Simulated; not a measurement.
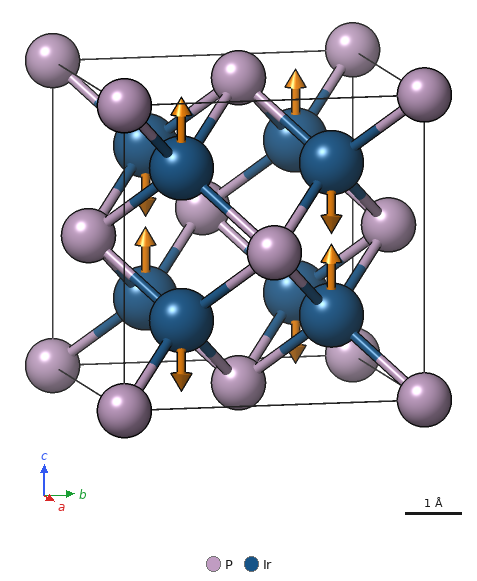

One vibrational mode of a crystal of PIr₂ at the zone centre. The orange arrows give the relative displacements of the atoms. The picture is a ball-and-stick view of the conventional cell (4 times the calculation's cell), seen slightly off an axis. Lengths and directions refer to the drawn axes.

These are results of DFT PBEsol, scalar-relativistic, plane waves, PAW, not measurements.

The input:
```yaml
crystal:
  lattice:
    - [0.0, 2.7669053326, 2.7669053326]
    - [2.7669053326, 0.0, 2.7669053326]
    - [2.7669053326, 2.7669053326, 0.0]
  atoms:
    - { symbol: P, position: [0.0, 0.0, 0.0] }
    - { symbol: Ir, position: [0.25, 0.25, 0.25] }
    - { symbol: Ir, position: [0.75, 0.75, 0.75] }
basis:
  ecutwfc: 420
kpoints:
  mp_grid: { grid: [14, 14, 14] }
hamiltonian:
  xc: pbesol
scf:
  occupations: { method: fermi_dirac, width: 0.15 }
output:
  eigenvalues: true
phonons:
  method: dfpt
  eigenvectors: true
```

Run as
```bash
dft run input.yaml --threads 1 --pin off --max-ram 3072MiB --backend cpu --events-out ev --progress --plain --runs-dir out
```

The frequencies depend somewhat on the k-mesh and the smearing.

Q: What mode is this, and where does it lie in the spectrum?

A: This is the T₂g mode (triply degenerate; one member of the set is drawn) at 184 cm⁻¹, the lowest optical level, Raman-active by symmetry. The P atoms stay at rest; atoms of one kind move against one another, with no net shift of their sublattice.

A run of the PBEsol phonon calculation behind this took 65 s of wall time on one thread of Arm Neoverse V2, with a peak memory of 0.93 GiB. The host was shared, and the program was a development build.
